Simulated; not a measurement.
System: Si₇Ge, space group P-43m (No. 215).

The given structure:
```xyz
8
Lattice="5.4680 0.0000 0.0000 0.0000 5.4680 0.0000 0.0000 0.0000 5.4680" Properties=species:S:1:pos:R:3 pbc="T T T"
Si    1.3803    1.3803    1.3803
Si    0.0000    2.7340    2.7340
Si    2.7340    2.7340    0.0000
Si    2.7340    0.0000    2.7340
Si    4.0877    1.3803    4.0877
Si    4.0877    4.0877    1.3803
Si    1.3803    4.0877    4.0877
Ge    0.0000    0.0000    0.0000
```

Method: all atoms of one element of a crystal moved along a line, all else fixed, by plane-wave density functional theory with PAW datasets, free energies less that of the undisturbed cell; scalar-relativistic. Level: r2SCAN, no spin polarisation.

- wave cutoff: 500 eV
- k mesh: 6×6×6
- occupations: Gaussian
- smearing width: 0.05 eV
- k shift: (0, 0, 0) (mesh steps)
- start: relaxed
- moved element: Si
- direction: (0, 0, 1) (Cartesian unit vector)

The points at displacement −0.225, −0.075, 0.15 and 0.3 follow from computed ones by symmetry.

Predict the energy change against displacement. The displacement takes the values −0.3000, −0.2250, −0.1500, −0.0750, 0.0000, 0.0375, 0.0750, 0.1125, 0.1500, 0.1875, 0.2250, 0.2625, 0.3000 Å.

The energy rises on both sides of the starting structure, which is therefore the lowest of these points. The energy change is 0.5773 eV/cell at displacement −0.3000 Å and 0.5773 eV/cell at 0.3000 Å; the lowest computed point is at displacement 0.0000 Å (0.0000 eV/cell), in a single well. The harmonic force constant k (E = k x²/2 near the start) is 13.2 eV/Å².

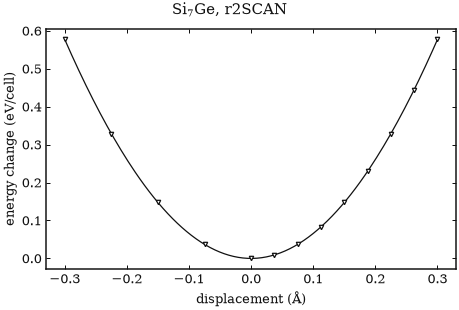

Cost: 9 of the runs behind this (r2SCAN single point; inputs of 8 atoms) took 11 to 22 s of wall time each (median 16 s), on 2 threads of virtual AMD Turin (Zen 5). Launch command: `dft run input.yaml --threads 2 --pin off --max-ram 5120MiB --backend cpu --events-out ev --progress --plain --runs-dir out`. The hosts were shared, and the program was a development build.
